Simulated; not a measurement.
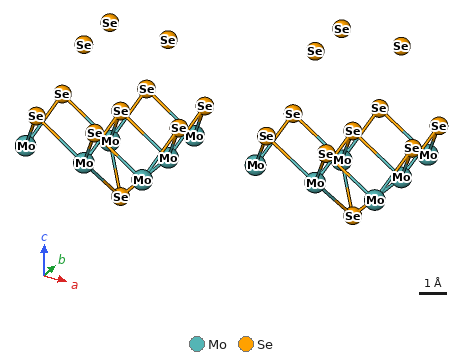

Two geometries of solid MoSe2 (set up in P-3m1), drawn at one scale. One is the start of a relaxation, the other its converged end. A ball-and-stick model of the atoms within 4.2 Å of the atom that moves most (axes of the 2 × 2 repeat of the cell, outlined in the plane, without the vacuum), seen slightly off an axis.

The calculation used Kohn-Sham DFT of a periodic cell, PBEsol with D4, built-in PAW. (plane-wave cutoff 420 eV; k-point mesh 9 × 9 × 1; occupations fermi-dirac; smearing width 0.05 eV; no spin polarisation; cell and atoms relaxed; force threshold 0.01 eV/Å; at most 40 steps)

### Which one is relaxed?

The left one is the relaxed one. The run lets cell and atoms move. The energy falls by 29.6 meV per atom in 5 accepted moves (6 points after the start). The largest force component goes from 0.19 to 0.0014 eV/Å. At 1 point the geometry stayed and the basis and grid were re-selected for the new cell (energy shift of 0.3 meV per atom at most each time). The largest moves relative to the cell and the layer's centre, 0.77 Å, are those of Se atoms. By element the largest moves are Se 0.77 Å, Mo 0.76 Å. In the plane the drawn cell goes a 6.642 → 6.491 Å (−2.3 %), b 6.642 → 6.491 Å (−2.3 %). Near-neighbour distances that change, for instance: Mo–Se 2.533 → 2.510 Å. The space group stays P-3m1 (No. 164). Cost: 62 s on 4 threads of Arm Neoverse V2, on a shared host, peak memory 1.2 GiB.
